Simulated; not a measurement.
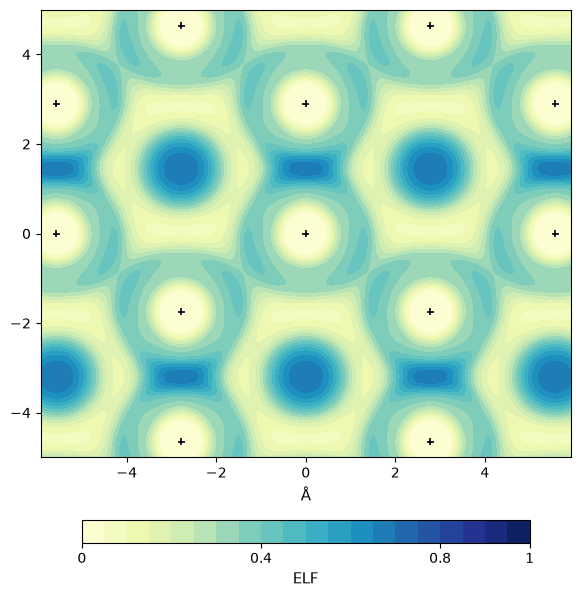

The ELF on a plane through atoms (crosses mark nuclei in the plane).

Level of theory: DFT, PBE, plane waves, PAW.

Candidates:
A. VSb₂, a = 6.57 Å, b = 6.57 Å, c = 5.57 Å, α = 90.00°, β = 90.00°, γ = 90.00°. Space group I4/mcm; started from the measured structure prototype, which need not be the ambient phase; computed without spin polarisation.
B. Te₂Mo, a = 3.54 Å, b = 5.89 Å, c = 14.18 Å, α = 90.00°, β = 90.00°, γ = 90.00°. Space group Cmcm; started from the measured structure prototype, which need not be the ambient phase; changed on purpose from its base cell (uniaxial y strain -4.0%); computed pressure about 5 GPa in this cell; computed without spin polarisation.
C. CaF₂, a = 3.80 Å, b = 3.89 Å, c = 5.44 Å, α = 90.00°, β = 90.00°, γ = 90.00°. Space group Immm; started from the measured structure prototype, which need not be the ambient phase; changed on purpose from its base cell (shear xy strain -2.5%); computed pressure about 3 GPa in this cell.

Which candidate gave the map?

Candidate A: VSb₂ on the (110) plane of the conventional cell, which holds Sb. Sb–Sb (2.90 Å): the ELF peaks at about 0.70 between the atoms.

Wall time of the runs: PBE single point (2 runs, 3 to 6 atoms), 1.1 to 11 s each; PBE band structure (6 atoms), 6.6 s. They ran on 4 threads of Arm Neoverse V1 or Arm Neoverse V2. This isn't a like-for-like benchmark. The hosts were shared, and the program was a development build.
